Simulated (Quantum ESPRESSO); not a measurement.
**HfPbO$_{3}$: geometry relaxation (part 2 of 2)**

The same run, continued: HfPbO$_{3}$ (P4/mmm, 5 atoms in the cell); Kohn-Sham DFT of a periodic cell, PBEsol, GBRV 1.5 PBEsol, no spin polarisation (Quantum ESPRESSO 7.5); cutoff 612.26 eV, 7×7×7 k-mesh, fermi-dirac of 0.05 eV. The structure derives from a Materials Project entry.

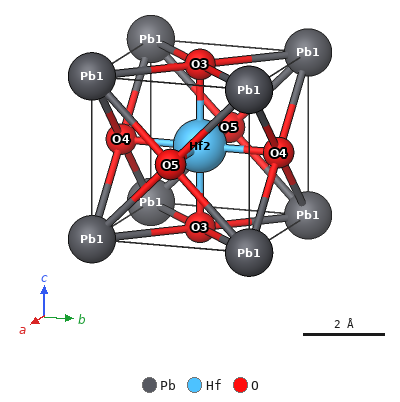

*The input geometry (ball-and-stick view of the cell of the calculation, seen slightly off an axis; atoms are numbered from 1 in the order of the input). An atom can appear more than once, as a periodic image.*

Log, continued
```
   -50.6494 -19.4447 -19.4295 -19.4188  -7.4020  -6.8576  -6.8095  -6.3941
    -6.3917  -6.3858  -6.2426  -6.1696   2.7306   6.5717   6.7743   6.8163
     7.8452   8.1270   8.2214   8.4464   8.5518   8.7088  13.7167  13.8425
    13.8878  14.5861  14.8581  15.4427  17.9263  18.4183  18.4864

          k = 0.1429 0.0000 0.2914 (  2523 PWs)   bands (ev):

   -50.6492 -19.5003 -19.4276 -19.4170  -7.2504  -6.7524  -6.6465  -6.3957
    -6.3948  -6.3909  -6.2738  -6.1164   2.4598   6.1400   6.6623   6.8703
     7.4247   7.8538   8.0041   8.4437   8.6492   8.7235  13.0054  13.7764
    14.3200  14.4201  15.3987  15.4675  18.0300  18.4229  19.3274

          k = 0.1429 0.0000 0.4371 (  2516 PWs)   bands (ev):

   -50.6491 -19.5440 -19.4261 -19.4156  -7.1731  -6.6526  -6.5179  -6.4157
    -6.4018  -6.3906  -6.3295  -5.9653   2.2698   5.3256   6.7018   6.9411
     7.1991   7.6390   8.1708   8.3697   8.6611   9.0013  12.1131  13.8282
    14.1865  14.3256  16.0639  16.2234  18.0673  18.4251  19.5902

          k = 0.1429 0.1457 0.1457 (  2516 PWs)   bands (ev):

   -50.6493 -19.4442 -19.4436 -19.4287  -7.3003  -6.8037  -6.7879  -6.3984
    -6.3952  -6.3819  -6.2221  -6.1788   2.6332   6.5219   6.5983   6.9596
     7.7493   7.7790   8.3646   8.4139   8.4242   8.5220  13.3953  14.1673
    14.2196  14.6484  14.8597  14.9293  18.3766  18.4241  18.7506

          k = 0.1429 0.1457 0.2914 (  2522 PWs)   bands (ev):

   -50.6492 -19.4994 -19.4420 -19.4268  -7.1373  -6.7433  -6.6314  -6.4094
    -6.3966  -6.3648  -6.2291  -6.1184   2.4231   6.1390   6.4044   6.7747
     7.4327   7.4935   8.0374   8.4848   8.5759   8.6166  12.7471  14.1709
    14.2858  14.6274  15.3057  15.4068  18.4237  18.4740  19.6693

          k = 0.1429 0.1457 0.4371 (  2524 PWs)   bands (ev):

   -50.6490 -19.5430 -19.4406 -19.4253  -7.0639  -6.6986  -6.5071  -6.4188
    -6.3936  -6.3410  -6.2626  -5.9649   2.2661   5.3319   6.2629   6.8810
     7.3961   7.4129   7.8270   8.5445   8.5566   8.7801  12.3055  13.7751
    14.2490  14.6013  16.1287  16.1498  18.4254  18.4813  19.9352

          k = 0.1429 0.2914 0.2914 (  2522 PWs)   bands (ev):

   -50.6490 -19.4978 -19.4969 -19.4249  -7.0059  -6.6337  -6.5828  -6.4076
    -6.3988  -6.3072  -6.1271  -6.1147   2.3286   6.1060   6.1252   6.2481
     6.7432   7.3391   8.0441   8.2250   8.5754   8.8454  12.5562  14.1988
    14.4354  15.0980  15.2374  15.8488  18.4257  18.7059  20.8206

          k = 0.1429 0.2914 0.4371 (  2525 PWs)   bands (ev):

   -50.6489 -19.5408 -19.4957 -19.4234  -6.9970  -6.5872  -6.4911  -6.4066
    -6.3878  -6.2402  -6.1105  -5.9651   2.2443   5.3362   5.9960   6.1915
     6.5927   7.4385   7.6977   8.2578   8.3957   8.9896  12.8446  13.6374
    14.4882  15.1140  15.9304  16.5244  18.4266  18.6298  21.1823

          k = 0.1429 0.4371 0.4371 (  2516 PWs)   bands (ev):

   -50.6487 -19.5391 -19.5389 -19.4219  -7.0362  -6.4900  -6.4867  -6.4009
    -6.3665  -6.0679  -5.9730  -5.9612   2.2127   5.1914   5.5497   6.0473
     6.1536   7.2705   7.5581   8.1309   8.1689   9.2722  13.3698  13.8357
    14.0619  15.8247  15.8356  17.0156  18.4264  18.4277  21.3495

          k = 0.2857 0.0000 0.0000 (  2525 PWs)   bands (ev):

   -50.6494 -19.4743 -19.4183 -19.4183  -7.3562  -6.8413  -6.6932  -6.3988
    -6.3988  -6.3812  -6.3335  -6.0790   2.5430   6.1662   6.8301   6.8301
     7.8911   7.8911   8.1919   8.3890   8.7971   8.7971  13.0235  13.4844
    14.2817  14.2817  15.6716  15.6716  17.8177  18.4198  19.0894

          k = 0.2857 0.0000 0.1457 (  2525 PWs)   bands (ev):

   -50.6493 -19.4733 -19.4433 -19.4175  -7.2757  -6.7850  -6.6603  -6.3988
    -6.3972  -6.3854  -6.2933  -6.0986   2.4566   6.1735   6.7655   6.8885
     7.4530   7.8423   8.0245   8.4676   8.6578   8.6955  13.0432  13.8580
    14.3163  14.3478  15.3499  15.4488  18.1838  18.4231  19.4557

          k = 0.2857 0.0000 0.2914 (  2526 PWs)   bands (ev):

   -50.6491 -19.4987 -19.4712 -19.4157  -7.1882  -6.5927  -6.5620  -6.3989
    -6.3948  -6.3678  -6.2127  -6.1318   2.2686   6.1411   6.2307   7.0179
     7.0376   7.3739   7.6863   8.4763   8.6273   8.7982  12.9721  14.0666
    14.1072  14.7979  15.1536  15.7227  18.3786  18.4256  20.2808

          k = 0.2857 0.0000 0.4371 (  2525 PWs)   bands (ev):

   -50.6490 -19.5422 -19.4695 -19.4142  -7.1731  -6.4602  -6.4547  -6.4025
    -6.3988  -6.3584  -6.2081  -6.0070   2.1256   5.3291   6.2948   6.7727
     7.1102   7.3847   7.5410   8.4138   8.4225   8.9780  12.8331  13.8876
    13.9866  14.7027  15.7795  16.4479  18.3359  18.4268  20.6491

          k = 0.2857 0.1457 0.1457 (  2528 PWs)   bands (ev):

   -50.6492 -19.4724 -19.4427 -19.4423  -7.1715  -6.7616  -6.6438  -6.4107
    -6.3930  -6.3673  -6.2553  -6.1007   2.4125   6.1716   6.4650   6.7990
     7.4926   7.5298   8.0875   8.5147   8.5389   8.5741  12.7882  14.1807
    14.3339  14.6094  15.2704  15.3149  18.4244  18.7886  19.5965

          k = 0.2857 0.1457 0.2914 (  2524 PWs)   bands (ev):

   -50.6490 -19.4978 -19.4703 -19.4406  -7.0529  -6.6310  -6.5914  -6.4084
    -6.3977  -6.3120  -6.1642  -6.0949   2.3027   6.1212   6.1462   6.2922
     6.7895   7.4277   8.1032   8.2949   8.5364   8.8095  12.5623  14.1381
    14.5268  15.0572  15.2513  15.7373  18.4258  19.1544  20.4132

          k = 0.2857 0.1457 0.4371 (  2515 PWs)   bands (ev):

   -50.6489 -19.5413 -19.4687 -19.4391  -7.0395  -6.5898  -6.4908  -6.4088
    -6.3885  -6.2393  -6.1375  -5.9668   2.2074   5.3306   6.0295   6.2391
     6.6561   7.5081   7.7475   8.3192   8.4389   8.9461  12.7958  13.6283
    14.5323  15.0259  15.9677  16.4325  18.4267  19.0856  20.6517

          k = 0.2857 0.2914 0.2914 (  2507 PWs)   bands (ev):

   -50.6489 -19.4962 -19.4954 -19.4683  -6.8303  -6.6508  -6.6398  -6.3947
    -6.3932  -6.2061  -6.0502  -6.0215   2.3671   5.7680   5.7924   6.0654
     6.4532   6.5272   7.6689   8.6998   8.7031   8.9057  12.4577  14.4495
    14.5074  15.6448  15.7052  15.9069  18.4263  20.2554  20.7131

          k = 0.2857 0.2914 0.4371 (  2507 PWs)   bands (ev):

   -50.6487 -19.5391 -19.4942 -19.4667  -6.8131  -6.6862  -6.5546  -6.3905
    -6.3767  -6.0923  -5.9798  -5.8893   2.4027   5.3192   5.4608   5.7344
     6.3134   6.4767   7.0981   8.7609   8.7844   9.0297  13.0579  13.8789
    14.7946  15.7172  16.3679  16.4751  18.4267  20.0364  20.8293

          k = 0.2857 0.4371 0.4371 (  2503 PWs)   bands (ev):

   -50.6486 -19.5375 -19.5374 -19.4652  -6.8321  -6.6008  -6.5934  -6.3815
    -6.3626  -5.9262  -5.8400  -5.8310   2.5672   5.1521   5.3189   5.3768
     5.5926   6.3213   6.4414   8.8628   8.8648   9.2675  13.6966  14.2329
    14.6242  16.3119  16.3279  17.0090  18.4273  19.6121  21.1137

          k = 0.4286 0.0000 0.0000 (  2521 PWs)   bands (ev):

   -50.6493 -19.5089 -19.4172 -19.4172  -7.2661  -6.7586  -6.5794  -6.4190
    -6.4042  -6.4042  -6.3806  -5.9673   2.3281   5.4656   6.9247   6.9247
     7.6337   7.6337   8.1214   8.8200   8.8200   9.0086  11.8590  13.5004
    14.3855  14.3855  16.1474  16.1474  17.8873  18.4232  19.4846

          k = 0.4286 0.0000 0.1457 (  2515 PWs)   bands (ev):

   -50.6492 -19.5079 -19.4422 -19.4164  -7.2027  -6.7088  -6.5500  -6.4195
    -6.4045  -6.3850  -6.3319  -5.9845   2.2658   5.4755   6.7989   7.0017
     7.2490   7.5928   8.2055   8.4229   8.6646   8.9163  12.2142  13.9099
    14.2409  14.3055  15.9262  16.0768  18.2227  18.4251  19.9075

          k = 0.4286 0.0000 0.2914 (  2523 PWs)   bands (ev):

   -50.6490 -19.5056 -19.4974 -19.4145  -7.1768  -6.4768  -6.4637  -6.4050
    -6.3950  -6.3701  -6.2109  -6.0317   2.1249   5.4826   6.2389   6.7930
     7.1788   7.4017   7.4784   8.4184   8.4436   8.9481  12.9231  13.8704
    13.9963  14.8633  15.5737  16.3491  18.3562  18.4269  20.9015

          k = 0.4286 0.0000 0.4371 (  2518 PWs)   bands (ev):

   -50.6489 -19.5407 -19.5037 -19.4131  -7.2020  -6.4198  -6.4054  -6.4030
    -6.3846  -6.1750  -6.0922  -6.0516   2.0118   5.2364   5.6709   6.9244
     7.0190   7.2738   7.4199   7.9625   8.2975   9.2232  13.4143  13.6584
    13.6959  15.4051  15.6397  16.8311  18.2228  18.4279  21.1562

          k = 0.4286 0.1457 0.1457 (  2516 PWs)   bands (ev):

   -50.6491 -19.5069 -19.4415 -19.4411  -7.1045  -6.7229  -6.5366  -6.4199
    -6.3897  -6.3465  -6.2876  -5.9840   2.2504   5.4829   6.3308   6.8892
     7.4044   7.5486   7.8620   8.5656   8.5713   8.7136  12.3815  13.7706
    14.3243  14.6385  15.9758  15.9851  18.4257  18.7920  20.0956

          k = 0.4286 0.1457 0.2914 (  2520 PWs)   bands (ev):

   -50.6489 -19.5047 -19.4965 -19.4395  -7.0432  -6.5864  -6.5130  -6.4079
    -6.3889  -6.2519  -6.1526  -5.9847   2.2017   5.4836   6.0630   6.1916
     6.6160   7.5258   7.8309   8.2864   8.4341   8.9546  12.8488  13.6006
    14.5578  15.1752  15.7660  16.3360  18.4267  19.1226  21.1737

          k = 0.4286 0.1457 0.4371 (  2516 PWs)   bands (ev):

   -50.6488 -19.5398 -19.5028 -19.4380  -7.0723  -6.5037  -6.4864  -6.4037
    -6.3702  -6.1257  -5.9959  -5.9689   2.1491   5.2321   5.6670   6.0934
     6.1924   7.4089   7.6050   8.2212   8.2638   9.2177  13.3253  13.7509
    14.1541  15.6624  15.8797  16.8346  18.4276  18.9211  21.0962

          k = 0.4286 0.2914 0.2914 (  2508 PWs)   bands (ev):

   -50.6488 -19.5025 -19.4949 -19.4942  -6.8110  -6.6777  -6.5819  -6.3889
    -6.3806  -6.1085  -6.0058  -5.8967   2.3821   5.4630   5.4962   5.7131
     6.3308   6.4100   7.1598   8.7964   8.8216   9.0198  13.0410  13.8564
    14.8247  15.8434  16.2609  16.3066  18.4267  20.2454  21.0746

          k = 0.4286 0.2914 0.4371 (  2498 PWs)   bands (ev):

   -50.6486 -19.5378 -19.5009 -19.4930  -6.8157  -6.6282  -6.5960  -6.3811
    -6.3661  -5.9732  -5.8454  -5.8313   2.5299   5.1973   5.3346   5.3880
     5.7056   6.3594   6.4051   8.9255   8.9388   9.2107  13.6647  14.1825
    14.6654  16.2401  16.4302  16.8318  18.4272  19.7870  21.1995

          k = 0.4286 0.4371 0.4371 (  2490 PWs)   bands (ev):

   -50.6485 -19.5363 -19.5362 -19.4992  -6.7041  -6.6671  -6.6571  -6.3660
    -6.3611  -5.7720  -5.7466  -5.7384   2.9774   4.9700   4.9956   5.0237
     5.4540   5.5786   5.7305   9.1936   9.2027   9.2628  14.3380  14.7693
    14.7726  16.7920  16.8246  16.9856  18.4270  19.8446  19.9198

     the Fermi energy is    10.6144 ev

!    total energy              =    -419.60462304 Ry
     estimated scf accuracy    <          3.7E-10 Ry
     smearing contrib. (-TS)   =      -0.00000000 Ry
     internal energy E=F+TS    =    -419.60462304 Ry

     The total energy is F=E-TS. E is the sum of the following terms:
     one-electron contribution =     -69.64891523 Ry
     hartree contribution      =      63.13798237 Ry
     xc contribution           =    -159.91659256 Ry
     ewald contribution        =    -253.17709762 Ry

     convergence has been achieved in  10 iterations

     negative rho (up, down):  1.339E-01 0.000E+00

     Forces acting on atoms (cartesian axes, Ry/au):

     atom    1 type  1   force =     0.00000000    0.00000000    0.00000000
     atom    2 type  2   force =     0.00000000    0.00000000    0.00000000
     atom    3 type  3   force =     0.00000000    0.00000000    0.00000000
     atom    4 type  3   force =     0.00000000    0.00000000    0.00000000
     atom    5 type  3   force =     0.00000000    0.00000000    0.00000000

     Total force =     0.000000     Total SCF correction =     0.000000

     Computing stress (Cartesian axis) and pressure

     negative rho (up, down):  1.339E-01 0.000E+00
          total   stress  (Ry/bohr**3)                   (kbar)     P=      -81.57
  -0.00073236   0.00000000   0.00000000         -107.73        0.00        0.00
   0.00000000  -0.00046559   0.00000000            0.00      -68.49        0.00
   0.00000000   0.00000000  -0.00046559            0.00        0.00      -68.49

     BFGS Geometry Optimization
     Energy error            =      0.0E+00 Ry
     Gradient error          =      0.0E+00 Ry/Bohr

     bfgs converged in   1 scf cycles and   0 bfgs steps
     (criteria: energy <  1.0E-05 Ry, force <  4.0E-04 Ry/Bohr)

     End of BFGS Geometry Optimization

     Final energy             =    -419.6046230415 Ry
Begin final coordinates

ATOMIC_POSITIONS (crystal)
Pb               0.0000000000        0.0000000000        0.0000000000
Hf               0.5000000000        0.5000000000        0.5000000000
O                0.5000000000        0.5000000000        0.0000000000
O                0.5000000000        0.0000000000        0.5000000000
O                0.0000000000        0.5000000000        0.5000000000
End final coordinates

=------------------------------------------------------------------------------=
   JOB DONE.
=------------------------------------------------------------------------------=
```

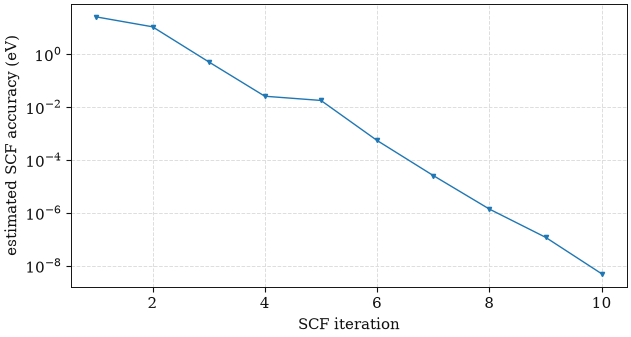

*Convergence of the self-consistent field: estimated SCF accuracy against the iteration.*

The field takes 10 iterations in all.

This output came from the following input.

Input
```
&CONTROL
  calculation = 'relax'
  prefix = 'pwscf'
  outdir = './tmp'
  pseudo_dir = './pseudo'
  tprnfor = .true.
  tstress = .true.
  disk_io = 'low'
  nstep = 40
  forc_conv_thr = 0.0004
  etot_conv_thr = 1d-05
/
&SYSTEM
  ibrav = 0
  nat = 5
  ntyp = 3
  ecutwfc = 45
  ecutrho = 360
  nbnd = 31
  occupations = 'smearing'
  smearing = 'fd'
  degauss = 0.00367493
/
&ELECTRONS
  conv_thr = 1d-09
  electron_maxstep = 120
  mixing_beta = 0.5
/
&IONS
  ion_dynamics = 'bfgs'
/
ATOMIC_SPECIES
Pb   207.2000 pb_pbesol_v1.uspp.F.UPF
Hf   178.4900 hf_pbesol_v1.uspp.F.UPF
O     15.9990 o_pbesol_v1.2.uspp.F.UPF
CELL_PARAMETERS angstrom
   4.2385906200    0.0000000000    0.0000000000
   0.0000000000    4.1554810000    0.0000000000
   0.0000000000    0.0000000000    4.1554810000
ATOMIC_POSITIONS crystal
Pb     0.0000000000    0.0000000000    0.0000000000
Hf     0.5000000000    0.5000000000    0.5000000000
O      0.5000000000    0.5000000000    0.0000000000
O      0.5000000000    0.0000000000    0.5000000000
O      0.0000000000    0.5000000000    0.5000000000
K_POINTS automatic
7 7 7 0 0 0
```

Launched with:
```bash
OMP_NUM_THREADS=1 mpirun -n 2 pw.x -nk 2 -in pw.in > pw.out
```

Key numbers

```json
{"quantity": "outcome", "value": "converged"}
{"quantity": "space group (tolerance 0.01 Å)", "value": "P4/mmm (123)"}
{"quantity": "electrons treated", "value": "44"}
{"quantity": "free energy", "value": "−5709.0117 eV"}
{"quantity": "Fermi energy", "value": "10.614 eV"}
{"quantity": "gap on the k-point mesh", "value": "2.48 eV"}
{"quantity": "pressure", "value": "−8.16 GPa"}
{"quantity": "final volume", "value": "73.19 Å³"}
{"quantity": "largest force (length of the vector)", "value": "under 0.001 eV/Å"}
{"quantity": "hardware", "value": "2 threads of Arm Neoverse V2, 24 GiB of memory available, shared host"}
{"quantity": "wall time", "value": "36 s (CPU time 71 s)"}
{"quantity": "peak memory", "value": "0.56 GiB"}
```

Remarks

Notes on the run: negative rho. Spin–orbit coupling is left out, which matters for Hf and Pb. The cell is under a tension of 8.2 GPa at this level, so it is not at its volume of zero pressure.
